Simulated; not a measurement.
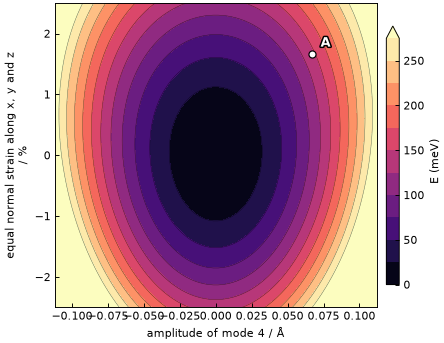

CoSi2 (Fm-3m, No. 225; 3 atoms in the cell). The energy is mapped over a normal mode and a strain (zone-centre modes of the 3-atom cell of this scan) (x, y and z along the cube axes). First axis: amplitude of mode 4 (344 cm⁻¹), largest displacement in the unstrained cell. Second axis: equal normal strain along x, y and z. Nothing is relaxed (the pattern is fixed in fractional coordinates). Grid: 11 × 7 points; 42 points were computed and 35 follow by symmetry. Points are written as (first, second). Energies are in meV per cell, from the lowest grid point. The runs have no spin polarisation; a magnetic state may lie lower. Theory: DFT PBEsol, scalar-relativistic, plane waves, PAW. Settings: cutoff 520 eV, k-mesh 14×14×14, gaussian smearing 0.15 eV, no spin polarisation.

Drawn: filled contours, one colour for all values above the top of the scale, the point A. Between grid points the surface is interpolated.

Q: Is A at rest? If not, where is it pushed?

A: A, at (0.067 Å, 1.67 %), is not a stationary point. The computed force is 2700 meV for each Å towards smaller values of the first coordinate and 53 meV for each 1 % towards smaller values of the second coordinate.

PAW datasets: the set soft_1.

Run time: the run behind this (3 atoms in its input) took 12 min of wall time on 2 threads of Arm Neoverse N1. The command was `dft run input.yaml --threads 2 --pin off --max-ram 4096MiB --backend cpu --events-out ev --progress --plain --runs-dir out`. The host was shared, and the program was a development build.
